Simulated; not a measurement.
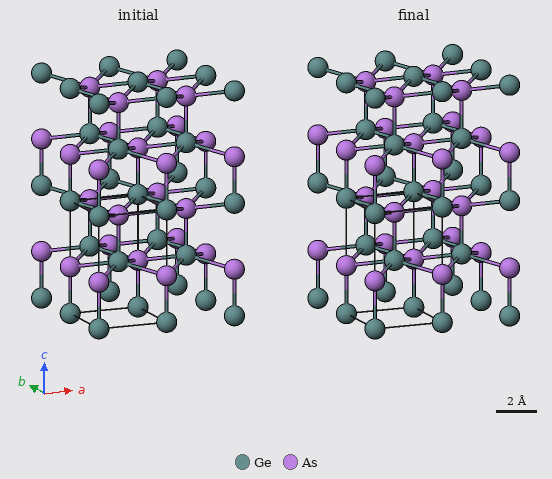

The structure of crystalline GeAs (set up in I4mm) before (left) and after (right) a relaxation, at one scale.

Style: ball-and-stick. Shown: the conventional cell (2 times the calculation's cell), repeated 2 × 2 × 2 with one cell outlined, slightly off an axis. Lengths and directions refer to the drawn axes.

These are results of DFT r2SCAN, scalar-relativistic, plane waves, PAW, not measurements.

The input:
```yaml
crystal:
  lattice:
    - [-1.8575, 1.8575, 2.916]
    - [1.8575, -1.8575, 2.916]
    - [1.8575, 1.8575, -2.916]
  atoms:
    - { symbol: Ge, position: [0.0, 0.0, 0.0] }
    - { symbol: As, position: [0.414, 0.414, 0.0] }
basis:
  ecutwfc: 500
kpoints:
  mp_grid: { grid: [16, 16, 16] }
hamiltonian:
  xc: r2scan
scf:
  occupations: { method: gaussian, width: 0.1 }
output:
  forces: true
  stress: true
  eigenvalues: true
relax:
  adjacent_minimum: "off"
  f_tol: 0.005
  max_steps: 80
  cell: { stress_tol: 0.05 }
```

### What changed between the two?

Over 3 accepted moves (4 points after the start) the energy falls by 12.7 meV per atom. Largest force component: 0.51 eV/Å at the start, 0.00073 eV/Å at the end. Pressure: 1.23 GPa at the start and 0.01 GPa at the end. At 1 point the geometry stayed and the basis and grid were re-selected for the new cell (energy shift of 0.1 meV per atom at most each time). The largest moves relative to the cell, 0.008 Å, are those of Ge1 and As2. Ge1 goes along −c. Largest moves by element: Ge 0.008 Å, As 0.008 Å. Cell: a = b 3.715 → 3.693 Å (−0.6 %), c 5.832 → 5.984 Å (+2.6 %). Volume +1.4 %. Some distances before and after: Ge1–As2 2.414 → 2.493 Å, Ge1–As2 (another image) 2.674 → 2.659 Å. The space group stays I4mm (No. 107).

Time and hardware: a run of the r2SCAN cell relaxation behind this (2 atoms in its input) took 3.3 min on one thread (processor not recorded). The program was a development build.
